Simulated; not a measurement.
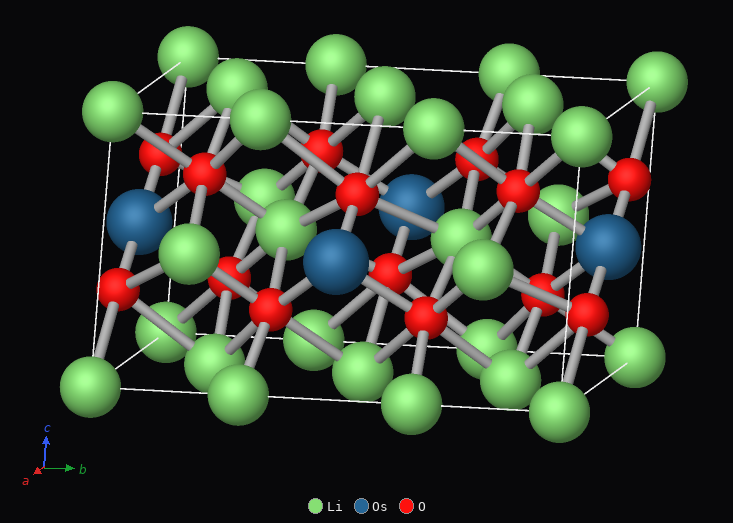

This ball-and-stick model is shown slightly off an axis. The edges of the conventional unit cell are marked.

The cell is given by a = 5.177 Å, b = 8.748 Å, c = 5.001 Å, α = 90.00°, β = 107.77°, γ = 90.00°.

Bond cut-offs: Li–O up to 2.52 Å, O–Os up to 2.54 Å (cut-off distances).

The composition is Li$_{5}$OsO$_{6}$.

To which lattice type does it belong?

Base-centred monoclinic.

Give the coordination environment of O.

Five Li and one Os in a distorted octahedral arrangement (about 1.9 to 2.4 Å to Li, 1.7 to 2.0 Å to Os).

What extended units do the bonds make?

With all bonds counted the structure is a three-dimensional framework. Leaving out the bonds to Li, what remains is separate OsO6 groups.

The structure was taken from a structure listed in the Materials Project. The cell was then strained or its atoms displaced on purpose. It was run through an electronic-structure code as a DFT input.

At this level of theory the cell isn't at rest (force components up to 2.5 eV/Å), so its distances can differ from those at equilibrium, the more so the softer the solid.

Time and hardware: the PBE single point behind this (12 atoms in its input) took 61 s of wall time on 2 threads of Arm Neoverse V2, with a peak memory of 1.1 GiB. Command: `dft run input.yaml --threads 2 --pin off --max-ram 3584MiB --backend cpu --events-out ev --progress --plain --runs-dir out`. The host was shared, so the time is rough. The program was a development build.
